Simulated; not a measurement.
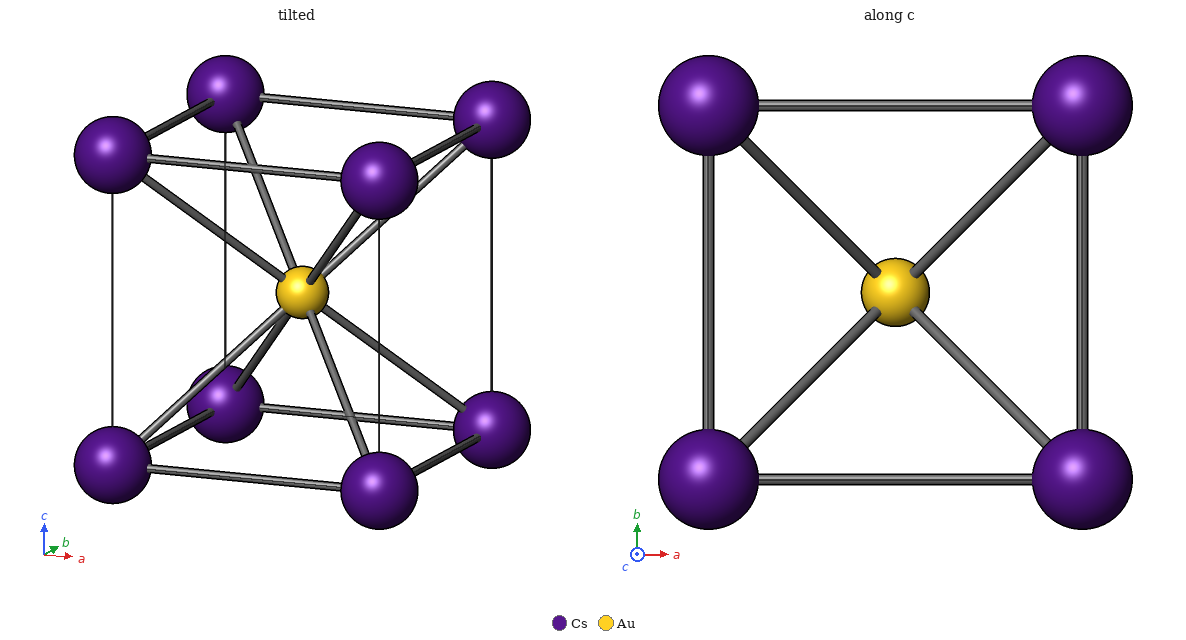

The figure gives a ball-and-stick picture of the atoms, viewed slightly off an axis and along the c axis. The edges of the conventional unit cell are marked.

CsAu, space group P4/mmm (No. 123), a = 4.064 Å, b = 4.064 Å, c = 4.473 Å, α = 90.00°, β = 90.00°, γ = 90.00°. The cell started as a structure listed in the Materials Project. The cell was then strained or its atoms displaced on purpose. The program was used for an electronic-structure calculation on it.

This one geometry was computed with an electronic-structure code (DFT, plane waves, PAW) at three levels of theory: r2SCAN, HSE06 and PBE. It was relaxed with r2SCAN and then strained.

**How does the band gap change with the level of theory?**

PBE: a gap of 0.74 eV, indirect; HSE06: a gap of 0.93 eV, indirect; r2SCAN: a gap of 1.08 eV, indirect.

**Collect the results in a table.**

| level | cutoff (eV) | k-mesh of the run's cell | gap (eV) | pressure (GPa) |
| --- | --- | --- | --- | --- |
| r2SCAN | 500 | 6×6×6 | 1.08 | 0.8 |
| HSE06 | 420 | 4×4×4 | 0.93 | 1.8 |
| PBE | 420 | 6×6×6 | 0.74 | 1.6 |

Gaps are taken on the k-mesh, the band path or extra points of each run.

Wall-clock times with 2 atoms in the input: PBE single point, 1.5 s; r2SCAN single point, 3.2 s; HSE06 single point, 24 s. They ran on 4 threads of Arm Neoverse V1. This isn't a like-for-like benchmark. The hosts were shared with other jobs. The program was a development build.
